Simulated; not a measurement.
# Single-point calculation, with input and output: Zn₁₂H₄CO₁₂ (part 2 of 2)

Continued. System: Zn₁₂H₄CO₁₂ (slab, 29 atoms in the cell). Method: DFT PBE+D3(BJ), scalar-relativistic, plane waves, PAW, no spin polarisation; cutoff 420 eV, 3×3×1 k-mesh, Gaussian smearing of 0.05 eV. The structure derives from an entry of the Crystallography Open Database. It belongs to a series of runs on one base structure; here: the whole at its places in the relaxed adsorbed structure.

## Output, continued
```
  k-point 0: bands = ["-19.3307", "-19.1692", "-18.9461", "-18.9049", "-18.8244", "-18.5708", "-18.4783", "-18.3785", "-17.9966", "-17.8426", "-17.4107", "-17.2323", "-13.0045", "-7.5429", "-7.3805", "-7.3789", "-7.3573", "-7.3460", "-7.3310", "-7.2124", "-7.1912", "-7.1722", "-7.0586", "-7.0086", "-6.9675", "-6.9665", "-6.9414", "-6.9353", "-6.8621", "-6.7589", "-6.7496", "-6.7433", "-6.6834", "-6.6809", "-6.6571", "-6.6238", "-6.5944", "-6.5913", "-6.5528", "-6.5111", "-6.4846", "-6.4770", "-6.4177", "-6.3835", "-6.3634", "-6.2705", "-6.2187", "-6.1084", "-6.1018", "-6.0847", "-6.0617", "-6.0114", "-5.9983", "-5.9749", "-5.9588", "-5.9065", "-5.9018", "-5.8889", "-5.8695", "-5.8660", "-5.8163", "-5.7632", "-5.7284", "-5.7180", "-5.6757", "-5.5654", "-5.4801", "-5.4241", "-5.4130", "-5.4060", "-5.3979", "-5.3808", "-5.3703", "-5.3522", "-5.3345", "-5.2998", "-5.2808", "-5.2368", "-5.1420", "-5.1021", "-4.9447", "-4.9018", "-4.8978", "-4.4432", "-4.4288", "-4.4021", "-4.1723", "-4.1381", "-4.0315", "-4.0102", "-3.8787", "-3.6047", "-3.4041", "-3.1839", "-3.0582", "-2.9544", "-2.8710", "-2.7474", "-2.6698", "-2.4142", "-2.3121", "-2.2776", "-2.1487", "-2.0128", "-1.8288", "-1.8098", "-1.7388", "-1.7185", "-1.5455", "-1.4169", "-1.1954", "-1.0582", "-0.3299", "0.8005", "2.3206", "2.3788", "3.5609", "3.8165", "3.8626", "4.1119", "4.4287", "4.4382", "4.5369", "4.6430", "5.0436", "5.1079", "5.4713", "5.6044", "5.7337", "5.7481", "6.0975", "6.1922", "6.2954", "6.4016", "6.6185", "6.7390", "6.8452", "6.9243", "7.0291", "7.1526", "7.3528"]
  k-point 1: bands = ["-19.2235", "-19.1374", "-18.9160", "-18.8827", "-18.8050", "-18.5898", "-18.5800", "-18.3897", "-18.0342", "-17.8350", "-17.4329", "-17.2229", "-12.9975", "-7.6099", "-7.5547", "-7.4966", "-7.3989", "-7.3566", "-7.3513", "-7.3469", "-7.3357", "-7.3243", "-7.2505", "-7.1266", "-7.1248", "-7.0626", "-7.0568", "-6.9094", "-6.8802", "-6.8308", "-6.8063", "-6.7710", "-6.7559", "-6.7189", "-6.7171", "-6.6930", "-6.6668", "-6.6350", "-6.6324", "-6.5980", "-6.5310", "-6.5246", "-6.4553", "-6.4236", "-6.4179", "-6.4104", "-6.3640", "-6.3092", "-6.2428", "-6.2116", "-6.1684", "-6.1422", "-6.1255", "-6.0487", "-5.9951", "-5.9814", "-5.9602", "-5.8565", "-5.8126", "-5.7721", "-5.7672", "-5.6908", "-5.6563", "-5.6250", "-5.6219", "-5.6052", "-5.5265", "-5.4726", "-5.4409", "-5.4350", "-5.4172", "-5.3639", "-5.3517", "-5.3326", "-5.3240", "-5.2734", "-5.0500", "-5.0472", "-4.9342", "-4.8898", "-4.8343", "-4.6951", "-4.6260", "-4.5720", "-4.3675", "-4.1431", "-3.6580", "-3.5073", "-3.4801", "-3.2453", "-3.2445", "-3.1839", "-3.1039", "-3.0479", "-2.9113", "-2.7656", "-2.7401", "-2.7176", "-2.6106", "-2.5300", "-2.4679", "-2.4302", "-2.2643", "-2.2117", "-2.0869", "-2.0647", "-1.9854", "-1.7117", "-1.5796", "-1.4646", "-1.4053", "-1.2121", "0.8217", "1.6358", "2.6213", "2.7097", "3.3969", "3.7506", "3.8888", "4.1916", "4.2509", "4.3817", "4.4307", "4.5988", "4.7488", "4.7997", "5.0893", "5.3038", "5.4288", "5.6629", "5.6667", "5.9321", "6.2083", "6.3738", "6.5090", "6.6766", "6.8932", "6.9473", "6.9861", "7.2374", "7.3388"]
  k-point 2: bands = ["-19.2423", "-19.1045", "-19.0515", "-18.9716", "-18.7667", "-18.6423", "-18.4469", "-18.3916", "-17.9588", "-17.8817", "-17.3672", "-17.2779", "-13.0038", "-7.4546", "-7.4358", "-7.4108", "-7.3991", "-7.3562", "-7.2273", "-7.2106", "-7.1296", "-7.1160", "-7.0515", "-7.0257", "-6.9827", "-6.9617", "-6.9431", "-6.8645", "-6.8453", "-6.7985", "-6.7504", "-6.7239", "-6.7123", "-6.6870", "-6.6798", "-6.6732", "-6.6435", "-6.6414", "-6.5849", "-6.5487", "-6.5022", "-6.4862", "-6.4577", "-6.3843", "-6.2801", "-6.1894", "-6.1780", "-6.1703", "-6.1071", "-6.0769", "-6.0399", "-6.0283", "-6.0146", "-6.0005", "-5.9719", "-5.9221", "-5.8536", "-5.8187", "-5.7982", "-5.7737", "-5.7522", "-5.7307", "-5.7061", "-5.6550", "-5.6092", "-5.5489", "-5.5106", "-5.4805", "-5.4546", "-5.4428", "-5.4276", "-5.4243", "-5.4062", "-5.3742", "-5.3606", "-5.3054", "-5.2693", "-5.1942", "-5.1744", "-5.0410", "-4.9507", "-4.9308", "-4.7480", "-4.5414", "-4.5144", "-4.3827", "-4.0921", "-4.0833", "-3.8757", "-3.7681", "-3.6794", "-3.5137", "-3.4791", "-3.4382", "-3.2931", "-3.1018", "-2.9542", "-2.7080", "-2.5551", "-2.4715", "-2.4254", "-2.2771", "-2.2250", "-2.0140", "-2.0113", "-1.8610", "-1.8307", "-1.7301", "-1.6689", "-1.6112", "-1.5409", "-1.4373", "0.4717", "1.3854", "1.6133", "2.6708", "2.7786", "3.4620", "3.9904", "4.2592", "4.6102", "4.8962", "4.9581", "5.1322", "5.1585", "5.4410", "5.5642", "5.7516", "5.9289", "5.9636", "6.0584", "6.2265", "6.2917", "6.4478", "6.5022", "6.6944", "6.7670", "6.7935", "6.9371", "6.9757", "7.1788"]
  k-point 4: bands = ["-19.1490", "-19.0771", "-18.9943", "-18.9509", "-18.7530", "-18.6455", "-18.5325", "-18.4351", "-17.9857", "-17.8861", "-17.3817", "-17.2767", "-12.9969", "-7.5221", "-7.4863", "-7.4671", "-7.4340", "-7.4041", "-7.3615", "-7.3553", "-7.2992", "-7.2851", "-7.2424", "-7.1525", "-7.0753", "-7.0482", "-6.9847", "-6.9698", "-6.8850", "-6.8789", "-6.8357", "-6.8170", "-6.7869", "-6.7713", "-6.7375", "-6.7306", "-6.6594", "-6.6484", "-6.6395", "-6.6068", "-6.5921", "-6.5803", "-6.5388", "-6.4998", "-6.4451", "-6.3932", "-6.3156", "-6.3088", "-6.2271", "-6.1726", "-6.1436", "-6.1173", "-6.0862", "-5.9831", "-5.9718", "-5.9567", "-5.9425", "-5.8436", "-5.7936", "-5.7737", "-5.7583", "-5.7457", "-5.7104", "-5.6256", "-5.6118", "-5.5926", "-5.5336", "-5.5230", "-5.4933", "-5.4621", "-5.4117", "-5.4054", "-5.3671", "-5.3427", "-5.3201", "-5.2986", "-4.9141", "-4.8393", "-4.7900", "-4.6518", "-4.5473", "-4.5355", "-4.4415", "-4.3374", "-4.1877", "-4.0774", "-3.8582", "-3.8360", "-3.4286", "-3.3827", "-3.3569", "-3.3281", "-3.1054", "-3.0657", "-3.0268", "-2.9177", "-2.8564", "-2.8129", "-2.7961", "-2.4914", "-2.4374", "-2.3793", "-2.2821", "-2.2254", "-2.2196", "-2.0331", "-1.9308", "-1.8984", "-1.7155", "-1.6503", "-1.6421", "-1.5111", "1.1961", "1.9855", "2.1253", "3.0379", "3.2161", "3.6420", "3.9536", "4.1799", "4.6238", "4.6748", "4.7773", "4.8953", "5.0110", "5.1827", "5.3121", "5.5629", "5.6506", "5.8168", "5.8944", "6.1210", "6.2227", "6.3304", "6.5293", "6.6239", "6.7488", "6.7966", "6.8718", "7.0416", "7.1312"]
```

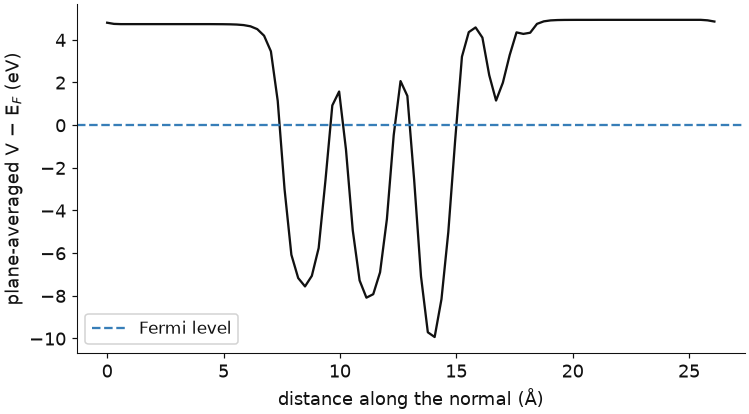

**Figure 1.** Plane average of the electrostatic potential energy of an electron across the cell, from the Fermi level. The vacuum level lies 4.94 eV above the Fermi level on the upper side and 4.74 eV on the lower.

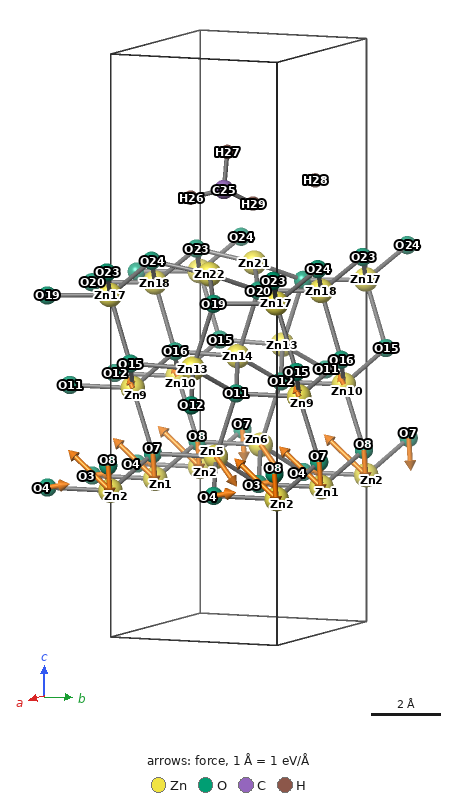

**Figure 2.** Forces on the atoms as orange arrows (ball-and-stick view of the cell of the calculation, with the vacuum cut short, seen slightly off an axis; bonded neighbours outside the cell are drawn too; atoms are numbered from 1 in the order of the input); the smallest are left out. The largest act on Zn1, Zn2 (1.76 eV/Å); Zn5, Zn6 (1.08 eV/Å); O7, O8 (0.97 eV/Å); O3, O4 (0.73 eV/Å). The geometry is not a stationary point of this energy.

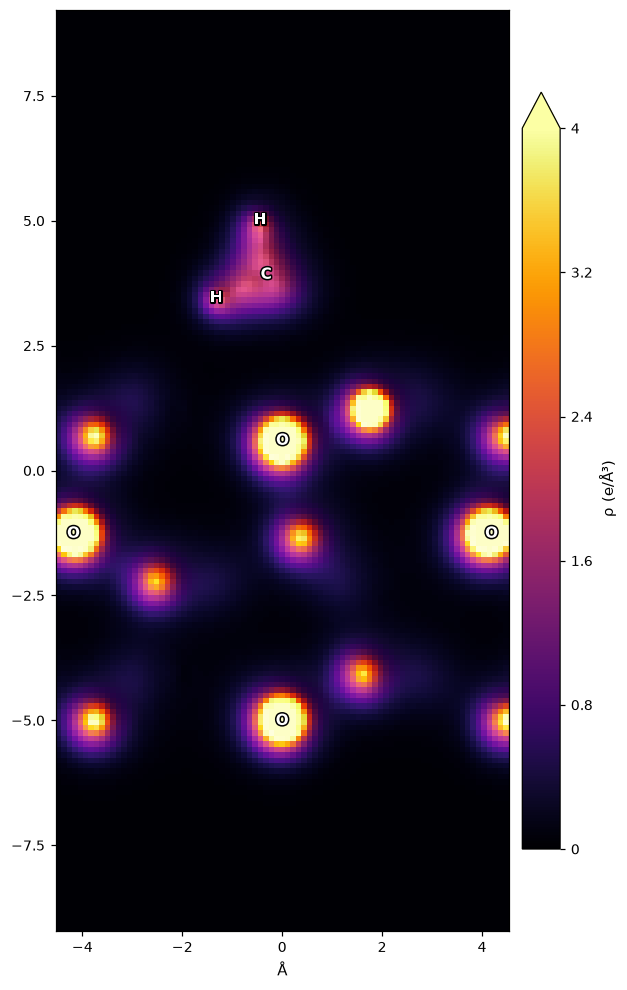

**Figure 3.** Valence electron density on the (110) plane of the calculation cell, a cut from vacuum to vacuum. C–H (1.10 Å): ρ at the midpoint is about 1.9 e/Å³. The density dies away to nearly zero in the vacuum. The plotted fields are those of the smooth pseudo-waves, so they aren't physical inside the PAW spheres.

## Key numbers

| quantity | value |
| --- | --- |
| outcome | converged |
| electrons treated | 224 |
| free energy | −46957.8120 eV |
| vacuum level above the Fermi level, top face | 4.94 eV |
| vacuum level above the Fermi level, bottom face | 4.74 eV |
| Fermi energy | −0.694 eV |
| gap on the k-point mesh | 0.73 eV |
| work function (upper face) | 4.94 eV |
| largest force (length of the vector) | 1.757 eV/Å |
| wall time | 9.2 s (CPU time 36 s) |
| peak memory | 2.6 GiB |

Hardware used: 4 threads of AMD EPYC 9R45 (Zen 5). The host was shared, and the program was a development build.
